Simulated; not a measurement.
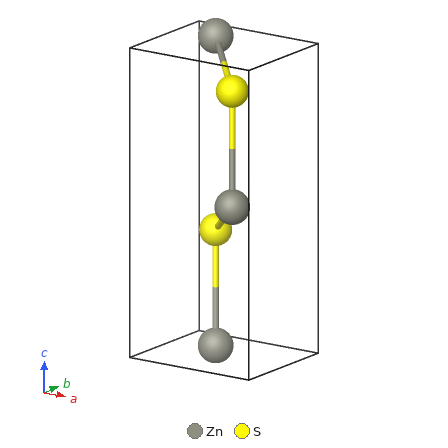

System: ZnS, space group P6_3mc (No. 186). The picture shows the cell.

Input file:
```
crystal:
  lattice:
    - [3.7929593505, 0.0, 0.0]
    - [-1.8964796753, 3.2847991531, 0.0]
    - [0.0, 0.0, 6.2276474148]
  atoms:
    - { symbol: Zn, position: [0.3333333333, 0.6666666667, 0.005471295] }
    - { symbol: Zn, position: [0.6666666667, 0.3333333333, 0.505471295] }
    - { symbol: S, position: [0.3333333333, 0.6666666667, 0.379528705] }
    - { symbol: S, position: [0.6666666667, 0.3333333333, 0.879528705] }
basis:
  ecutwfc: 420
kpoints:
  mp_grid: { grid: [12, 12, 6] }
hamiltonian:
  xc: pbe
scf:
  occupations: { method: fixed }
output:
  forces: true
  stress: true
  eigenvalues: true
  polarization: {}
elastic:
  mode: relaxed_ion
  stencil: two_point
```

Launched with:
```bash
dft run input.yaml --threads 1 --pin off --max-ram 3072MiB --backend cpu --events-out ev --progress --plain --runs-dir out
```

Computed with an electronic-structure code: proper piezoelectric stress tensor of an insulator from Berry phases at small strains, Voigt columns xx yy zz yz xz xy, Cartesian axes of the cell vectors; plane waves with PAW datasets, Γ-centred k mesh. Level: PBE, no spin polarisation.

- wave cutoff: 420 eV
- k mesh: 12×12×6
- occupations: fixed
- pressure: 3 GPa
- ions: relaxed
- strain amplitude: 0.002

Describe the result: the piezoelectric tensor e in Voigt notation.

The largest component is e33 = 0.207 C/m². Five components exceed 1 % of the largest: e15 = −0.117, e24 = −0.117, e31 = −0.168, e32 = −0.168, e33 = 0.207 C/m².

```csv
,xx,yy,zz,yz,xz,xy
x,0.000,0.000,0.000,0.000,-0.117,0.000
y,0.000,0.000,0.000,-0.117,0.000,0.000
z,-0.168,-0.168,0.207,0.000,0.000,0.000
```

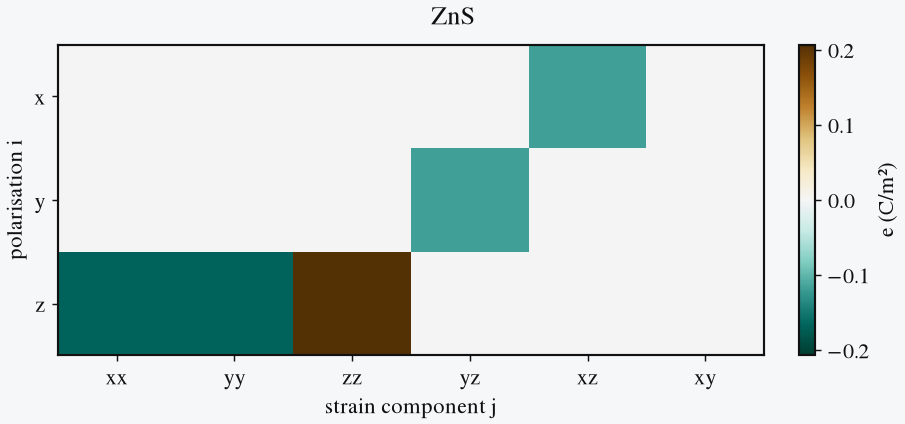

The PBE elastic-constant run behind this (4 atoms in its input) needed 11 min on one thread of Intel Xeon Platinum 8488C (Sapphire Rapids), with a peak memory of 0.88 GiB. The host was shared, and the program was a development build.
